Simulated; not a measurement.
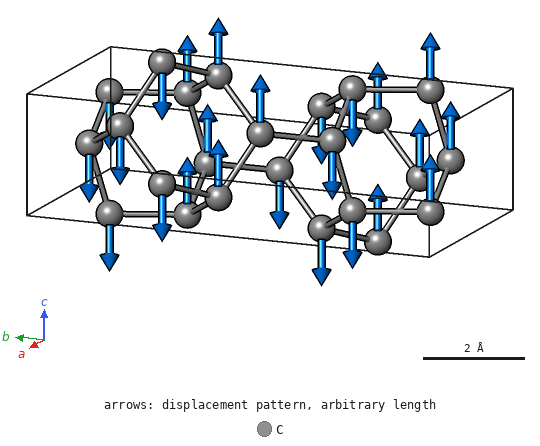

The lowest optical mode of solid C, space group Cmmm (No. 65), at the zone centre. The blue arrows are the displacements of the atoms (eigenvector over the root of the mass), of arbitrary overall length and sign. A ball-and-stick model of the conventional cell (2 times the calculation's cell), seen from a free direction. Lengths and directions refer to the drawn axes.

Level of theory: DFT r2SCAN, scalar-relativistic, plane waves, PAW. (plane-wave cutoff 500 eV; k-point mesh 6 × 6 × 10; occupations gaussian; smearing width 0.05 eV; no spin polarisation)

Frequencies are those without the non-analytic (LO–TO) term.

Q: Is the structure stable against all modes at this point?

A: Yes: this softest mode has a real frequency, and so have all others here. That speaks for this wave vector alone: the rest of the zone wasn't checked in this run. This is the B₃g mode at 15.8 THz, the lowest optical level, Raman-active by symmetry. All motion is along c; atoms of one kind move against one another, with no net shift of any sublattice; the C–C bond lengths don't change to first order, so for these it is a bending, tilting or sliding motion.

Time and hardware: the r2SCAN phonon run behind this needed 2.3 min of wall time on 2 threads of Arm Neoverse V2, with a peak memory of 0.72 GiB. Launch command: `dft run input.yaml --threads 2 --pin off --max-ram 5120MiB --backend cpu --events-out ev --progress --plain --runs-dir out`. The host was shared with other jobs. The program was a development build.
